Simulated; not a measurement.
Read the following structure.

```
CELL_PARAMETERS angstrom
5.92704 0.00000 0.00000
0.00000 6.04800 0.00000
0.00000 0.00000 6.16896
ATOMIC_POSITIONS crystal
In 0.00000 0.00000 0.00000
As 0.25000 0.25000 0.25000
In 0.00000 0.50000 0.50000
As 0.25000 0.75000 0.75000
In 0.50000 0.00000 0.50000
As 0.75000 0.25000 0.75000
In 0.50000 0.50000 0.00000
As 0.75000 0.75000 0.25000
```

Question: Describe what this structure looks like.

Answer: Its composition is InAs. Space group F222 (No. 22), lattice face-centred orthorhombic. Atoms per cell: 8 (4 In, 4 As). The polyhedra are InAs4 tetrahedra; they share corners. Each In atom has four As in a tetrahedral arrangement at 2.62 Å around it. Each As atom has four In in a tetrahedral arrangement at 2.62 Å around it. The bonds build a three-dimensional framework.

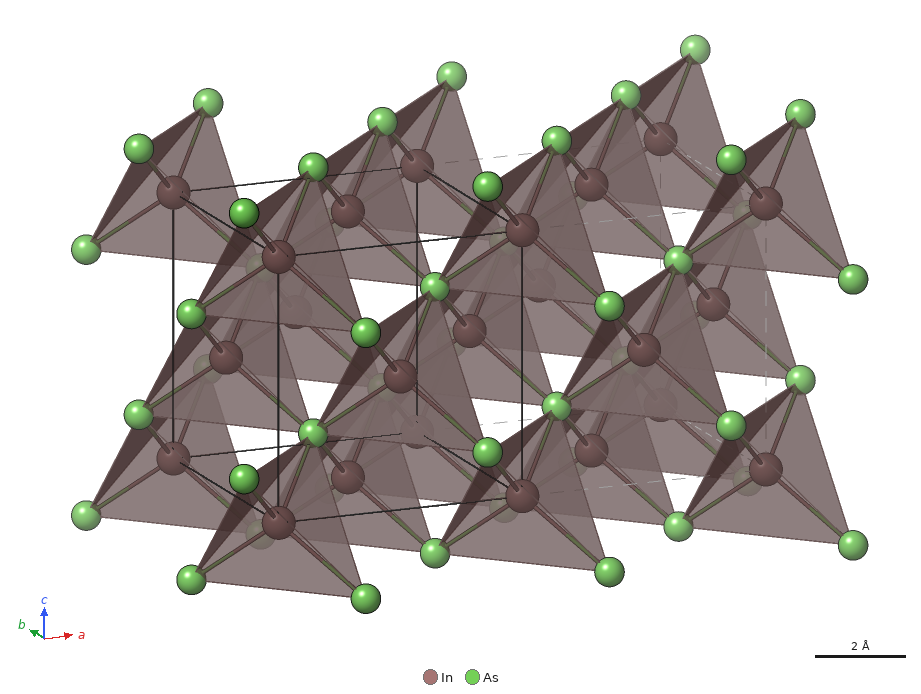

Shown here is a polyhedral view of the crystal, taken slightly off an axis. A block of 2×1×1 cells is shown, with one conventional unit cell in solid outline. Some atoms of the next cells are drawn as well.

The structure was taken from a structure as deposited in the Crystallography Open Database. The cell was then strained or its atoms displaced on purpose. A calculation with the program used it as input.

Timing: the PBEsol single point behind this (2 atoms in its input) took 36 s on one thread of Arm Neoverse V1, with a peak memory of 0.68 GiB. Launch command: `dft run input.yaml --threads 1 --pin off --max-ram 2560MiB --backend cpu --events-out ev --progress --plain --runs-dir out`. The host was shared with other jobs. The program was a development build.
